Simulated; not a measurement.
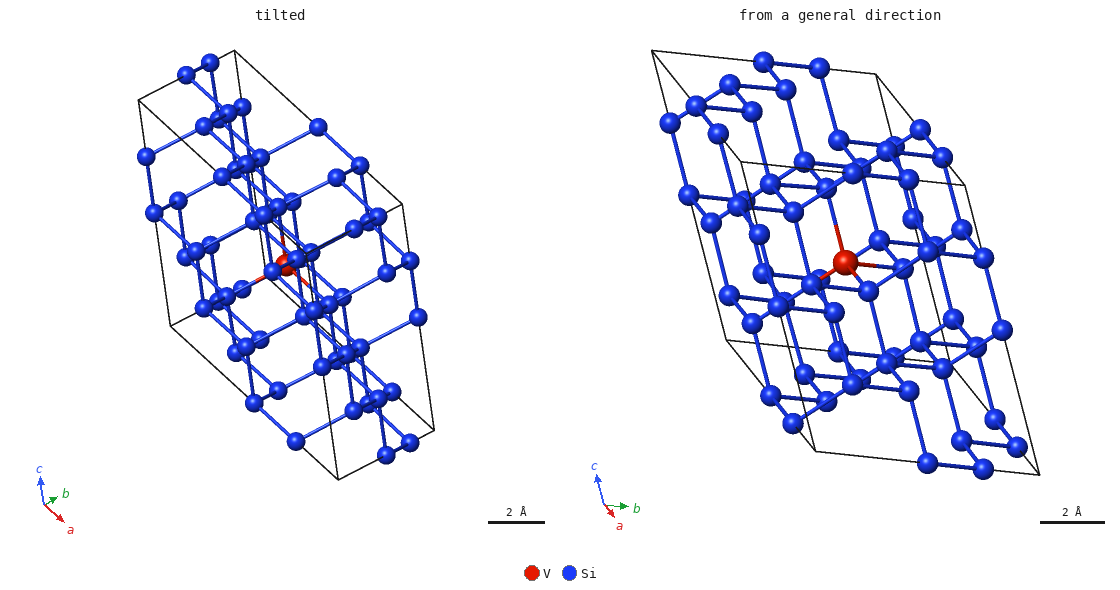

View slightly off an axis and from a general direction, drawn as a ball-and-stick model. One supercell is outlined, and atoms on its boundary appear in each equivalent place. The host is Si, in a cell of 32 sites, and the cell is neutral.

Spot the defect.

Vanadium on a silicon site (a substitutional impurity). It is bonded to four Si in a tetrahedral arrangement at about 2.4 Å.

Results below were computed with DFT PBE, scalar-relativistic, plane waves, PAW; the settings were wavefunction cutoff 420 eV, Brillouin-zone sampling on a 2×2×2 mesh, Gaussian smearing of 0.02 eV, collinear spins.

Is the defect magnetic?

Yes, a net moment of 1.0 μB per cell in this solution, though bands are partly filled on the k-mesh, so it needn't be a moment of the defect.

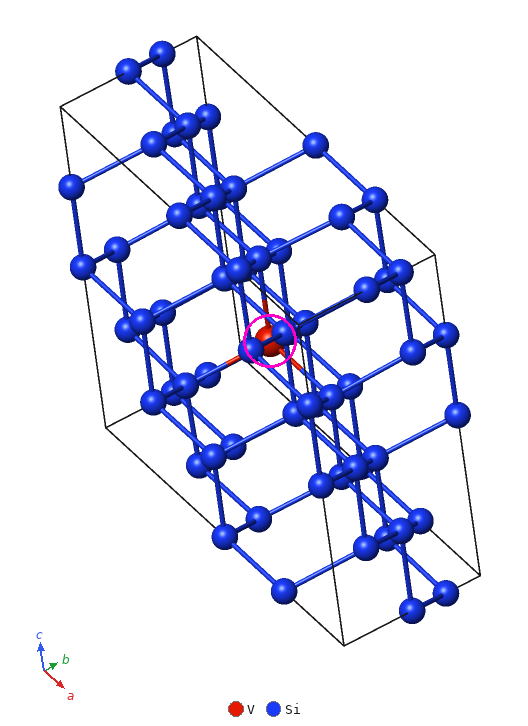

The same cell with a ring at the defect's site.

The atoms were relaxed in the host's cell with the program, DFT PBE, scalar-relativistic, plane waves, PAW.

Timing: the PBE relaxation behind this (32 atoms in its input) took 31 s of wall time on 8 threads of Arm Neoverse V1, with a peak memory of 1.6 GiB. Command: `dft run input.yaml --threads 8 --pin off --max-ram 16384MiB --backend cpu --events-out ev --progress --plain --runs-dir out`. The machine was shared with other jobs. The program was a development build.
